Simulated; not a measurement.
Given this structure:

```
CELL_PARAMETERS angstrom
4.10236 0.00000 0.00000
0.00000 4.10236 0.00000
0.00000 0.00000 5.59986
ATOMIC_POSITIONS crystal
Tl 0.00000 0.00000 0.00000
F 0.00000 0.00000 0.50000
Tl 0.50000 0.50000 0.50000
F 0.50000 0.50000 0.00000
```

What does this file describe?

Answer. It has the composition TlF. The atoms follow space group I4/mmm (No. 139); the Bravais lattice is body-centred tetragonal. Atoms per cell: 4 (2 Tl, 2 F). The polyhedra are TlF6 octahedra; they share corners and edges. Tl is coordinated by six F in an octahedral arrangement at 2.80 to 2.90 Å. About every F there are six Tl in an octahedral arrangement at 2.80 to 2.90 Å. The bonds build a three-dimensional framework.

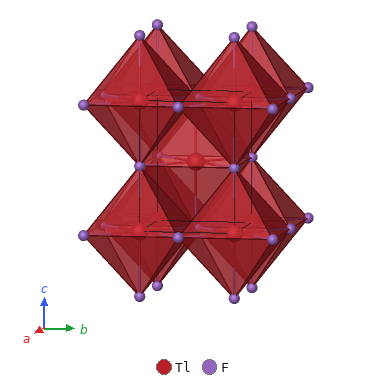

Polyhedral representation of a periodic structure, projected slightly off an axis. The parallelepiped is the conventional unit cell. Some neighbours outside the box are added. Colours: thallium red, fluorine purple.

The model was built from a structure listed in the Materials Project. Later steps of the study changed the cell or its atoms. A calculation with the program used it as input.

The run behind this (4 atoms in its input, 2 SCF iterations) took 9.1 s of wall time on one thread (processor not recorded). Command: `dft run input.yaml --threads 1 --pin off --max-ram 1331MiB --backend cpu --events-out ev --progress --plain --runs-dir out`. The program was a development build.
